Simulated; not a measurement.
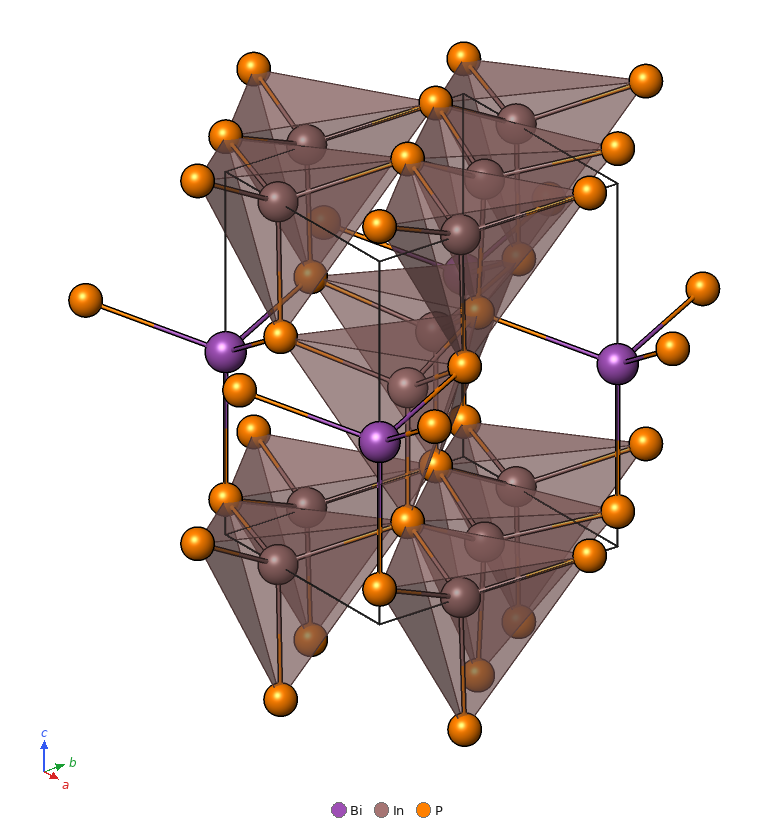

This polyhedral model is shown slightly off an axis. Thin lines show the conventional unit cell, with boundary atoms drawn in all their periodic places. Some neighbours outside the box are added.

In₅BiP₆, space group P31m (No. 157), a = 7.29 Å, b = 7.29 Å, c = 6.91 Å, α = 90.00°, β = 90.00°, γ = 120.00°.

Calculation details: DFT PBE, scalar-relativistic, plane waves, PAW; E_cut = 420 eV, k-points about 0.33 Å⁻¹ apart, Gaussian smearing of 0.01 eV, no spin polarisation.

What is the band gap, if any?

Answer. A semiconductor at this level, with a gap of 0.19 eV on the k-mesh (the true edges may lie between mesh points, so the gap can be somewhat smaller).

It goes back to a structure listed in the Materials Project, repeated into a supercell with a point defect put in. The atoms were relaxed in a fixed cell with DFT PBE, scalar-relativistic, plane waves, PAW.

Time and hardware: a run of the PBE relaxation behind this (12 atoms in its input) took 39 s on 4 threads of Arm Neoverse V1, with a peak memory of 0.81 GiB. The host was shared with other jobs. The program was a development build.
